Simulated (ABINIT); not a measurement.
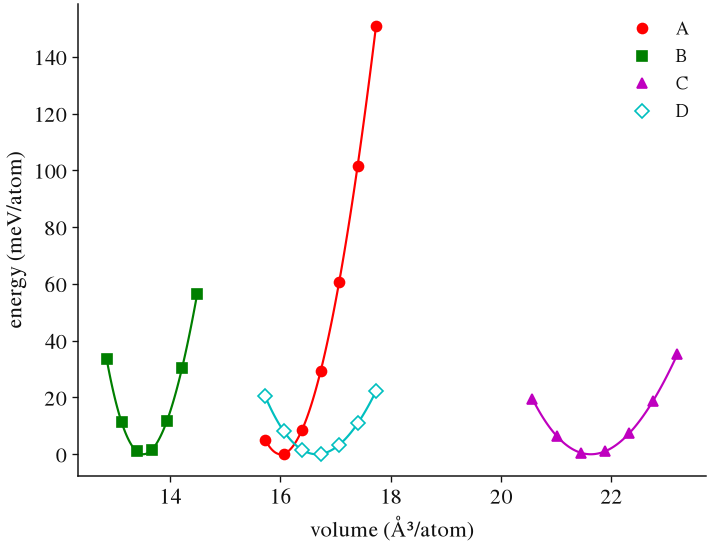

The picture above shows the energy against volume, with one curve for each element, for Hf, Rh, Ti and W (all in space group Fm-3m (No. 225)). The labels are replaced by letters.

Method: plane-wave DFT, no spin polarisation; energies at scaled volumes of the given cell, shape and fractions fixed, counted from the fit's minimum, third-order Birch-Murnaghan fit (ABINIT 10.8.3). Level: PBEsol.

- occupations: Fermi–Dirac
- smearing width: 0.05 eV
- potentials: PseudoDojo NC SR PBEsol v0.4.1 standard

> Which letter stands for which compound?

A: W; B: Rh; C: Hf; D: Ti.

Note: pressures at fixed basis lie under the slope of the energies.

Run times: 4 timed runs behind this (PBEsol equation of state) needed 59 s to 2.4 min of wall time each, on one thread of Arm Neoverse V2. Launch command: `abinit run.abi > log 2>&1`. The hosts were shared with other jobs.
